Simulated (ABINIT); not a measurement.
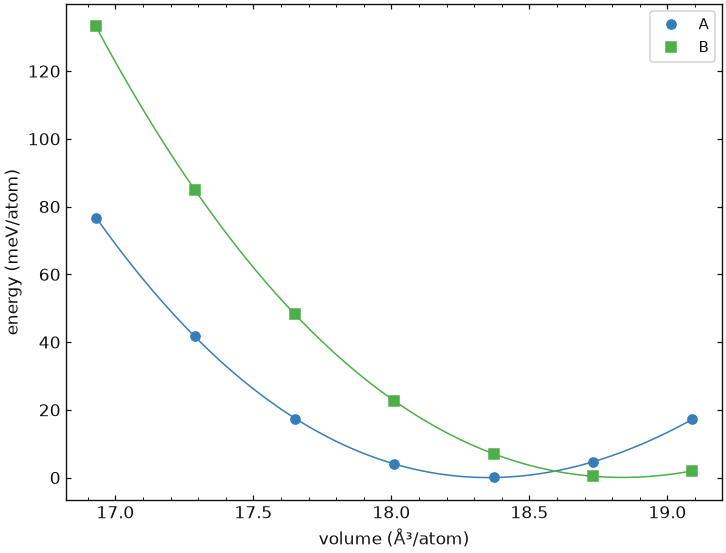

The figure compares two calculations of the energy against volume, each curve from its own zero. The first is for Ta, space group Im-3m (No. 229).

The cell holds 1 atom.

Method: plane-wave DFT, no spin polarisation; energies at scaled volumes of the given cell, shape and fractions fixed, counted from the fit's minimum, third-order Birch-Murnaghan fit (ABINIT 10.8.3). Level: BLYP with D4.

k mesh 11×11×11; occupations Fermi–Dirac; smearing width 0.05 eV; potentials JTH PAW PBE v2.0; wave cutoff 408.2 eV; program settings ecut fine grid 816.342 eV.

In the second, the level changes from BLYP with D4 to BLYP. The second calculation uses wave cutoff 517.0163 eV.

Which of A and B is the second calculation, and what did the change do?

B. The equilibrium volume rises from 18.35 to 18.84 Å³/atom (+2.7 %) and the bulk modulus falls from 197 to 186 GPa (−5.6 %).

For BLYP with D4, limits of the calculation: pressures at fixed basis lie under the slope of the energies; the cutoff is too low for a sound stress, which is left out.

For BLYP, limits of the calculation: pressures at fixed basis lie under the slope of the energies.

V0 and the bulk modulus come from third-order Birch–Murnaghan fits.

Wall-clock times: BLYP equation of state, 48 s; BLYP+D4 equation of state, 50 s. They ran on one thread of Arm Neoverse V2. This isn't a like-for-like benchmark. The hosts were shared with other jobs.
